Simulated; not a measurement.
## Single-point calculation, with input and output: MgO

The run: single-point calculation of MgO (Pm-3m, 2 atoms in the cell). Method and program: DFT, PBE, plane waves, PAW, no spin polarisation.

The structure derives from an entry of the Crystallography Open Database. Some settings of this run were made unusual or wrong on purpose. Figures and captions count atoms from 1; the log counts them from 0 in places.

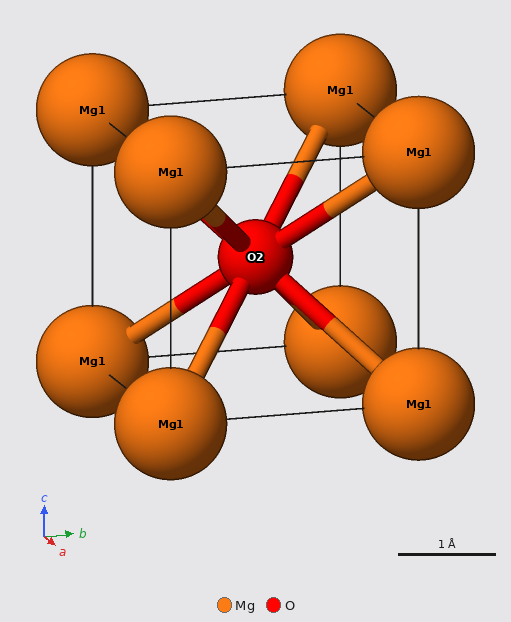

*The structure as given in the input (ball-and-stick view of the cell of the calculation, set on other vectors, seen slightly off an axis; atoms are numbered from 1 in the order of the input).*

### Input file
```yaml
crystal:
  lattice:
    - [-0.8967068099, 1.7934136198, 1.7934136198]
    - [1.7934136198, -0.8967068099, 1.7934136198]
    - [1.7934136198, 1.7934136198, -0.8967068099]
  atoms:
    - { symbol: Mg, position: [0.0, 0.0, 0.0] }
    - { symbol: O, position: [0.5, 0.5, 0.5] }
basis:
  ecutwfc: 420
kpoints:
  mp_grid: { grid: [10, 9, 11] }
hamiltonian:
  xc: pbe
scf:
  occupations: { method: gaussian, width: 0.05 }
  max_iter: 75
output:
  forces: true
  eigenvalues: true
  stress: true
```

Hardware: 1 thread of Intel Xeon (Sapphire Rapids), 32 GiB of memory available, shared host.

Launched with:
```bash
dft run input.yaml --threads 1 --pin off --max-ram 2560MiB --backend cpu --events-out ev --progress --plain --runs-dir out
```

### Output
```
Warning: crystal.symmetry: narrowed to the stabiliser of the k-point mesh — unitary ops 48 → 8; excluded 40 operations that carry a point of the 10×9×11 mesh (shift [0, 0, 0]) off the mesh (the run samples exactly the mesh kpoints.mp_grid names, as under crystal.symmetry.detect: false, and its converged state has the mesh's symmetry, not the crystal's; ε∞, the Born charges and the force constants of a linear response (`dielectric:` by the response, `phonons.method: dfpt`) are averaged over those of the crystal's operations that the state keeps within a tolerance, where `mesh_tensors`, `unaveraged_element` or `gamma_mean_max_change_ev_ang2` stands beside them; a row that `dielectric.field_direction` solves alone is averaged likewise, with nothing beside; a Γ-centred mesh of equal divisions is mapped onto itself by every operation and keeps the whole group, as does a half-shifted one under kpoints.further_shifts: images)
Engine: dft, x86_64-unknown-linux-gnu
Pseudopotentials: kind: paw
Pseudopotential: Mg, paw, valence charge 10, recommended cutoff 420 eV (normal), Mg.paw
Pseudopotential: O, paw, valence charge 6, recommended cutoff 420 eV (normal), O.paw
Functional definition: PBE
  parameter kappa = 0.804
  parameter beta = 0.06672455060314922
  exchange = pbe_x(kappa = kappa, mu = beta*pi^2/3)
  correlation = pbe_c(beta = beta)
Crystal: 2 atoms, lattice volume = 19.468 Å³
Basis set: ecut = 420 eV, 389 PW (Γ), exchange–correlation on 36×36×36 points (8 copies of the dense FFT grid, shifted against one another)
Bands: 12, of which v1, the nominal top of the filled ones, is band 8 counted from 1 (7 counted from 0)
Symmetry: 8 space group operations
k-points: 180 of 990
Non-local potential: Mg, projectors of the file, l = 0: 3, l = 1: 2, l = 2: 1
Non-local potential: O, projectors of the file, l = 0: 2, l = 1: 2, l = 2: 1
PAW form: soft (Blöchl's): semilocal exchange-correlation on the pseudo side does not see the compensation charge
PAW one-centre angular grid: Mg, 110 points (default); XC on 64 Gauss nodes
PAW one-centre angular grid: O, 110 points (default); XC on 64 Gauss nodes
Initial density: superposition of atomic densities (neutral atoms: chi_scale 0, normalization atom), corrected by the library's trained network
Initial wavefunctions: pseudopotential atomic-orbital guess
Functional: x = pbe(κ = 0.804, μ = 0.2195149727645171), c = pbe(β = 0.06672455060314922)
SCF iter   1: F=—  HF=-2492.626795 eV  |F-HF|=—  |Δ(HF+E_count)|=         —  Δρ=1.36e-3  dr2=2.40e-4  ethr=1.77e-3  ⟨swp⟩=5.7  Hψ=12522  notcnv=0
preconditioner: auto → none  [insulator: Δε(μ)=1.980 eV  Ē_g=16.939 eV  σ=0.050 eV  W_gap=1.00  n_scr=6 (ndim 8)  ℏωp=23.8 eV  f_vac=0.000  D(μ)=0.00/eV (n_scr^D=0)  ε∞_Penn≈3.0]
SCF iter   2: F=—  HF=-2492.626819 eV  |F-HF|=—  |Δ(HF+E_count)|=   2.40e-5  Δρ=1.30e-3  dr2=3.07e-4  ethr=1.50e-6  ⟨swp⟩=3.1  Hψ=5253  notcnv=0
SCF iter   3: F=—  HF=-2492.626815 eV  |F-HF|=—  |Δ(HF+E_count)|=   3.28e-6  Δρ=6.02e-4  dr2=6.66e-5  ethr=1.50e-6  ⟨swp⟩=1.9  Hψ=2478  notcnv=0
SCF iter   4: F=—  HF=-2492.626857 eV  |F-HF|=—  |Δ(HF+E_count)|=   4.12e-5  Δρ=9.50e-5  dr2=7.75e-7  ethr=4.16e-7  ⟨swp⟩=2.0  Hψ=2709  notcnv=0
SCF iter   5: F=—  HF=-2492.626856 eV  |F-HF|=—  |Δ(HF+E_count)|=   6.83e-8  Δρ=3.65e-5  dr2=1.98e-7  ethr=4.84e-9  ⟨swp⟩=1.8  Hψ=2666  notcnv=0
SCF iter   6: F=-2492.626856 eV  HF=-2492.626856 eV  |F-HF|=2.15e-8  |Δ(HF+E_count)|=   4.93e-8  Δρ=1.26e-5  dr2=2.52e-8  ethr=6.25e-10  ⟨swp⟩=4.3  Hψ=7091  notcnv=0
SCF 1 converged in 6 iterations: F = -2492.626856 eV  dr2 = 2.52e-8
  greatest PAW one-centre occupation: 1.000 electrons in one spin orbital (limit 2), on the Mg atom at site 0 (counted from 0), in its partial waves of l = 0
SCF converged after 6 iterations
Free energy (F): -2492.626856 eV
Harris-Foulkes:  -2492.626856 eV  (|F-HF|=2.15e-8)
Internal energy: -2492.626856 eV  (E = F + TS)
E sigma→0 (E₀):  -2492.626856 eV
Fermi energy:    10.178091 eV
--- Per-component energies (eV) ---
  E_band       = -301.856760
  E_kinetic    = 253.192166
  E_local      = -1586.667600  (includes V_loc(G=0)·N_el)
  E_nonlocal   = 142.782514
  E_hartree    = 543.133063
  E_xc         = -104.486536
  E_vxc        = -133.859593  (∫ρ·V_xc dr)
  E_paw        = -450.280509  (= ΣΔE_a)
  E_vpaw       = -63.570461  (= ΣTr[D̂ρ^β])
  E_aug_tail   = 0.002470  (compensation charges beyond the density's cutoff)
  E_ewald      = -1290.302424
  E_smearing   = -0.000000  (= −TS)
  E_closure    = 0.000000  (closes the sum)
  Σ components = -2492.626856   (vs F -2492.626856, Δ=0.00e0)
--- Forces (eV/Å), atoms counted from 1 ---
  atom   1  Mg     0.00000000     0.00000000    -0.00000000
  atom   2  O     -0.00000000     0.00000000     0.00000000
  max |Σ_I F_I| component: 3.25e-30 eV/Å
--- Stress (GPa, compression-positive) ---
       -4.388079      -0.000825       0.001025
       -0.000825      -4.388692      -0.000201
        0.001025      -0.000201      -4.387767
  P = ⅓ Tr σ = -4.3882 GPa (-43.882 kbar)
--- Band table (eV; the first three rows and the last of 180) ---
  k-point 0: bands = ["-65.6643", "-32.3664", "-32.3664", "-32.3664", "-8.8930", "8.2585", "8.2585", "8.2585", "11.1738", "19.5224", "19.5225", "28.4919"]
  k-point 1: bands = ["-65.6635", "-32.3749", "-32.3657", "-32.3657", "-8.8182", "7.5450", "8.2909", "8.2909", "11.7254", "19.6420", "19.6859", "28.3722"]
  k-point 2: bands = ["-65.6614", "-32.3974", "-32.3637", "-32.3637", "-8.6089", "6.1851", "8.3784", "8.3784", "12.7110", "19.7604", "20.1732", "28.0150"]
  k-point 179: bands = ["-65.6355", "-32.4434", "-32.4412", "-32.4401", "-6.3588", "5.8026", "5.8805", "5.9350", "16.3609", "16.5268", "16.6297", "24.6754"]
```

### What the run reported

| quantity | value |
| --- | --- |
| outcome | converged |
| space group (tolerance 0.01 Å) | Pm-3m (221) |
| electrons treated | 16 |
| free energy | −2492.6269 eV |
| Fermi energy | 10.178 eV |
| gap on the k-point mesh | 1.99 eV |
| pressure | −4.39 GPa |
| largest force (length of the vector) | under 0.001 eV/Å |
| wall time | 1.5 s |
| peak memory | 0.33 GiB |

### Remarks

This input holds a deliberate fault: a mesh that breaks the symmetry (`kpoints.mp_grid.grid`). It hardly changed the energy here: the run converged to that of the sound run within 1 meV per atom. Warnings of the run: the k-point mesh lowers the symmetry that the run can use.
